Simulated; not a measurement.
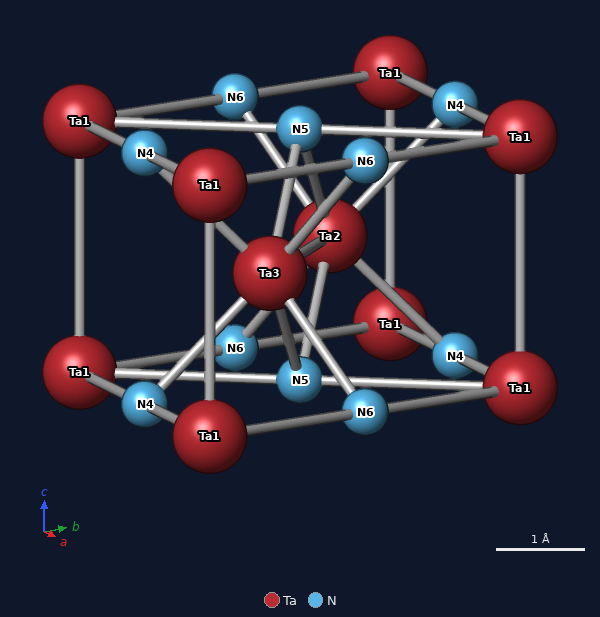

*The input geometry (ball-and-stick view of the cell of the calculation, seen slightly off an axis; atoms are numbered from 1 in the order of the input).*

## Band-structure calculation of TaN (part 1 of 2)

The run: band-structure calculation of TaN (P6/mmm, 6 atoms in the cell). Method and program: DFT, PBE, all-electron LAPW, scalar-relativistic, no spin polarisation.

The structure derives from an entry of the Crystallography Open Database. Figures and captions count atoms from 1; the log counts them from 0 in places.

## What the program printed
```
Ta: projections on atomic orbitals take those of the free atom 1s2 2s2 2p6 3s2 3p6 3d10 4s2 4p6 4d10 4f14 5s2 5p6 5d3 6s2, of charge +0.00 (hamiltonian.pseudopotentials.projection_atoms)
N: projections on atomic orbitals take those of the free atom 1s2 2s2 2p3, of charge +0.00 (hamiltonian.pseudopotentials.projection_atoms)
LAPW: plane waves up to 10.711 Å⁻¹, error target 5.0e-4 eV per atom; small_component_spin mean_spin; N in spheres of 0.877 Å, 7 of its electrons in bands, Dirac shells []; Ta in spheres of 1.209 Å, 45 of its electrons in bands, Dirac shells [] (how accurate: hamiltonian.pseudopotentials.lapw.basis_error, Limitations)
Engine: dft, x86_64-unknown-linux-gnu
Pseudopotentials: kind: all_electron
Pseudopotential: Ta, LAPW, valence charge 45, lapw/all_electron/scalar/gaussian/Ta, Koelling and Harmon's equation, gaussian nucleus
Pseudopotential: N, LAPW, valence charge 7, lapw/all_electron/scalar/gaussian/N, Koelling and Harmon's equation, gaussian nucleus
Functional definition: PBE
  parameter kappa = 0.804
  parameter beta = 0.06672455060314922
  exchange = pbe_x(kappa = kappa, mu = beta*pi^2/3)
  correlation = pbe_c(beta = beta)
Crystal: 6 atoms, lattice volume = 67.705 Å³
Basis set: ecut = 437.08389107142733 eV, 1407 PW (Γ), exchange–correlation at level 2
Bands: 94, of which v1, the nominal top of the filled ones, is band 78 counted from 1 (77 counted from 0)
Symmetry: 24 space group operations
Space group: P6/mmm (ITA 191), of the structure as read, at distance tolerance 4.1e-5 Å
k-points: 35 of 324
Non-local potential: Ta, projectors of the file, none
Non-local potential: N, projectors of the file, none
Initial density: superposition of atomic densities (chi_scale 0.1, normalization cell, long waves kept (reshape's long-wave potential 0.03 eV rms))
Initial wavefunctions: plane waves of lowest kinetic energy (no species holds an atomic orbital)
Functional: x = pbe(κ = 0.804, μ = 0.2195149727645171), c = pbe(β = 0.06672455060314922)
iter 1 solved again at ethr=1.18e-2 eV; its pass at ethr=1.00e-1 eV (dr2=1.84e1 eV) is discarded
SCF iter   1: F=—  HF=-1278188.705427 eV  |F-HF|=—  |Δ(HF+E_count)|=         —  Δρ=1.47e-1  dr2=1.84e1  ethr=1.18e-2  ⟨swp⟩=2.0  Hψ=20209  notcnv=0
preconditioner: auto → Resta (q_TF=auto, 3.136 Å⁻¹)  ε∞=4.4  [insulator: Δε(μ)=0.080 eV  Ē_g=23.341 eV  σ=0.020 eV  W_gap=0.51  n_scr=32 (ndim 8)  ℏωp=42.8 eV  f_vac=0.000  D(μ)=1.93/eV (n_scr^D=8)  ε∞_Penn≈4.4]
iter 2 solved again at ethr=3.83e-4 eV; its pass at ethr=1.18e-2 eV (dr2=5.98e-1 eV) is discarded
SCF iter   2: F=—  HF=-1278182.382552 eV  |F-HF|=—  |Δ(HF+E_count)|=    6.32e0  Δρ=3.20e-2  dr2=5.98e-1  ethr=3.83e-4  ⟨swp⟩=2.0  Hψ=16607  notcnv=0
SCF iter   3: F=—  HF=-1278182.039110 eV  |F-HF|=—  |Δ(HF+E_count)|=   3.43e-1  Δρ=2.85e-2  dr2=6.53e-1  ethr=3.83e-4  ⟨swp⟩=3.0  Hψ=10591  notcnv=0
SCF iter   4: F=—  HF=-1278182.023491 eV  |F-HF|=—  |Δ(HF+E_count)|=         —  Δρ=8.36e-3  dr2=8.44e-2  ethr=3.83e-4  ⟨swp⟩=2.0  Hψ=9975  notcnv=0
the basis was enlarged: its passes take 2.5 MiB over the memory plan, 2 of 2 planned eigensolver slots
SCF iter   5: F=—  HF=-1278181.941995 eV  |F-HF|=—  |Δ(HF+E_count)|=   8.15e-2  Δρ=3.10e-3  dr2=6.39e-3  ethr=5.41e-5  ⟨swp⟩=2.0  Hψ=10391  notcnv=0
SCF iter   6: F=—  HF=-1278181.943107 eV  |F-HF|=—  |Δ(HF+E_count)|=   1.11e-3  Δρ=1.24e-3  dr2=1.57e-3  ethr=4.10e-6  ⟨swp⟩=2.1  Hψ=10210  notcnv=0
SCF iter   7: F=—  HF=-1278181.940787 eV  |F-HF|=—  |Δ(HF+E_count)|=   2.32e-3  Δρ=9.01e-4  dr2=9.54e-4  ethr=1.01e-6  ⟨swp⟩=2.0  Hψ=9840  notcnv=0
SCF iter   8: F=—  HF=-1278181.940549 eV  |F-HF|=—  |Δ(HF+E_count)|=   2.38e-4  Δρ=3.68e-4  dr2=1.18e-4  ethr=6.12e-7  ⟨swp⟩=2.0  Hψ=9840  notcnv=0
SCF iter   9: F=—  HF=-1278181.940530 eV  |F-HF|=—  |Δ(HF+E_count)|=   1.88e-5  Δρ=2.10e-4  dr2=3.14e-5  ethr=7.58e-8  ⟨swp⟩=2.0  Hψ=9840  notcnv=0
SCF iter  10: F=—  HF=-1278181.940521 eV  |F-HF|=—  |Δ(HF+E_count)|=   9.50e-6  Δρ=4.04e-5  dr2=1.02e-6  ethr=2.01e-8  ⟨swp⟩=2.0  Hψ=9840  notcnv=0
SCF iter  11: F=—  HF=-1278181.940521 eV  |F-HF|=—  |Δ(HF+E_count)|=   4.07e-8  Δρ=1.79e-5  dr2=2.88e-7  ethr=6.54e-10  ⟨swp⟩=2.0  Hψ=9840  notcnv=0
SCF iter  12: F=-1278181.940521 eV  HF=-1278181.940521 eV  |F-HF|=2.33e-10  |Δ(HF+E_count)|=   9.73e-8  Δρ=3.08e-6  dr2=5.58e-9  ethr=1.85e-10  ⟨swp⟩=2.0  Hψ=9841  notcnv=0
SCF 1 converged in 12 iterations: F = -1278181.940521 eV  dr2 = 5.58e-9
```

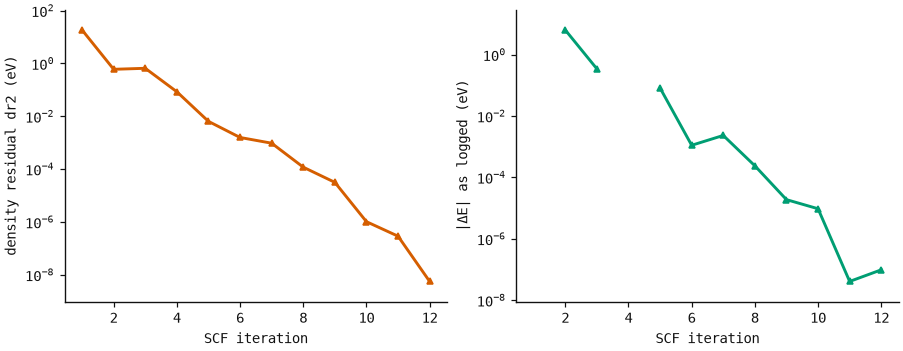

*Convergence of the self-consistent field: density residual dr2 and size of the energy change against the SCF iteration.*

The residual falls almost steadily, with no more than small rises.

```
NSCF: frozen V_eff on 65 k-points
SCF converged after 12 iterations
Free energy (F): -1278181.940521 eV
Harris-Foulkes:  -1278181.940521 eV  (|F-HF|=2.33e-10)
Internal energy: -1278181.939348 eV  (E = F + TS)
E sigma→0 (E₀):  -1278181.939934 eV
Entropy (-TS):   -0.001172 eV (-0.195 meV/atom)
Fermi energy:    24.487342 eV
--- Per-component energies (eV) ---
  E_band       = -17461.822302
  E_kinetic    = 1426279.331624
  E_xc         = -26437.376504
  E_electrostatic = -2678023.894469  (all electrons and nuclei)
  E_smearing   = -0.001172  (= −TS)
  E_closure    = 0.000000  (closes the sum)
  E_atoms      = -1278123.336214  (free atoms, spherical and without spin; not in F)
  Σ components = -1278181.940521   (vs F -1278181.940521, Δ=0.00e0)
  Basis errors (estimates in eV, not in F): energy 2.0e-4 per atom: plane waves 1.8e-4 (1.0e-4 summed), levels above the bands 2.8e-232, relativity 1.4e-8, radial functions 1.9e-5, core shells 4.3e-11; eigenvalues (radial functions only) 1.5e-6; not estimated: angular momenta, meshes, grids; target (lapw.basis_error) 5.0e-4; muffin-tin radii N 0.877 Å, Ta 1.209 Å
--- Forces (eV/Å), atoms counted from 1 ---
  atom   1  Ta     0.00000000     0.00000000     0.00000000
  atom   2  Ta    -0.00000000    -0.00000000     0.00000000
  atom   3  Ta    -0.00000000     0.00000000    -0.00000000
  atom   4  N      0.00000000    -0.00000000    -0.00000000
  atom   5  N      0.00000000    -0.00000000    -0.00000000
  atom   6  N     -0.00000000     0.00000000     0.00000000
  max |Σ_I F_I| component: 1.85e-17 eV/Å
--- Stress (GPa, compression-positive) ---
        9.663363       0.000000      -0.000000
        0.000000       9.663363       0.000000
       -0.000000       0.000000      11.735550
  P = ⅓ Tr σ = 10.3541 GPa (103.541 kbar)
--- Band table (eV; the first three rows and the last of 35) ---
  k-point 0: bands = ["-511.3176", "-511.3176", "-511.1191", "-371.8560", "-371.8560", "-371.8560", "-371.8560", "-371.8059", "-371.8059", "-371.6734", "-371.6734", "-371.5708", "-352.8670", "-352.8670", "-352.8670", "-193.4222", "-193.4222", "-193.4222", "-193.4222", "-193.3890", "-193.3890", "-193.3890", "-193.3890", "-193.3654", "-193.3654", "-193.2498", "-193.2498", "-193.1600", "-193.1600", "-193.1396", "-44.5920", "-44.5437", "-44.1952", "-11.5132", "-11.5132", "-11.1154", "-11.1154", "-10.9090", "-10.7704", "-10.7677", "-10.7677", "-9.9934", "3.6257", "3.6564", "3.6661", "3.6661", "3.6839", "3.6839", "3.6908", "3.6910", "3.6944", "3.6944", "3.7021", "3.7021", "3.7416", "3.7623", "3.8382", "3.8386", "3.9511", "3.9511", "3.9903", "3.9903", "4.0421", "6.2035", "9.4614", "9.4614", "14.3694", "17.4503", "17.4503", "18.4473", "18.4473", "19.0671", "21.4549", "21.6267", "21.6267", "22.1298", "22.5875", "23.4137", "23.4137", "25.4740", "25.4740", "25.9146", "26.8312", "26.8312", "27.7683", "27.9312", "27.9312", "28.3242", "28.3242", "32.6699", "32.6699", "32.8285", "33.7870", "33.7870"]
  k-point 1: bands = ["-511.3176", "-511.3176", "-511.1191", "-371.8560", "-371.8560", "-371.8560", "-371.8560", "-371.8059", "-371.8059", "-371.6734", "-371.6734", "-371.5708", "-352.8670", "-352.8670", "-352.8670", "-193.4222", "-193.4222", "-193.4222", "-193.4222", "-193.3890", "-193.3890", "-193.3890", "-193.3890", "-193.3654", "-193.3654", "-193.2498", "-193.2498", "-193.1600", "-193.1600", "-193.1396", "-44.5864", "-44.5384", "-44.1908", "-11.4947", "-11.4947", "-11.0964", "-11.0964", "-11.0262", "-10.8748", "-10.7654", "-10.7654", "-10.0725", "3.6295", "3.6570", "3.6638", "3.6638", "3.6878", "3.6878", "3.6910", "3.6911", "3.6978", "3.6978", "3.7017", "3.7017", "3.7355", "3.7559", "3.8382", "3.8387", "3.9503", "3.9503", "3.9933", "3.9933", "4.0361", "6.4786", "9.3327", "9.3327", "14.8211", "17.4576", "17.4576", "18.3571", "18.3571", "18.9514", "20.9868", "20.9868", "21.4206", "22.1903", "23.1185", "23.6865", "23.6865", "25.4641", "25.4641", "26.0500", "27.0549", "27.0549", "27.6216", "27.6216", "27.9034", "29.0150", "29.0150", "32.0573", "32.0573", "33.3361", "34.2989", "34.2989"]
  k-point 2: bands = ["-511.3176", "-511.3176", "-511.1191", "-371.8560", "-371.8560", "-371.8560", "-371.8560", "-371.8059", "-371.8059", "-371.6734", "-371.6734", "-371.5708", "-352.8670", "-352.8670", "-352.8670", "-193.4222", "-193.4222", "-193.4222", "-193.4222", "-193.3890", "-193.3890", "-193.3890", "-193.3890", "-193.3654", "-193.3654", "-193.2498", "-193.2498", "-193.1600", "-193.1600", "-193.1396", "-44.5723", "-44.5247", "-44.1797", "-11.4475", "-11.4475", "-11.3126", "-11.1320", "-11.0459", "-11.0459", "-10.7618", "-10.7618", "-10.2685", "3.6368", "3.6562", "3.6562", "3.6584", "3.6913", "3.6915", "3.6943", "3.6943", "3.7000", "3.7000", "3.7132", "3.7132", "3.7207", "3.7409", "3.8383", "3.8391", "3.9483", "3.9483", "4.0010", "4.0010", "4.0220", "7.2120", "9.0094", "9.0094", "16.0404", "17.3393", "17.3393", "18.0680", "18.2139", "18.2139", "20.1979", "20.1979", "22.2541", "22.3490", "24.2433", "24.2433", "24.3152", "24.3152", "24.5101", "26.4231", "27.5613", "27.5613", "28.2137", "28.2137", "28.2699", "29.9605", "29.9605", "30.8887", "30.8887", "34.1495", "35.4855", "35.4855"]
```

Run time: the run behind this (6 atoms in its input) needed 70 s on 2 threads (processor not recorded). The program was a development build.
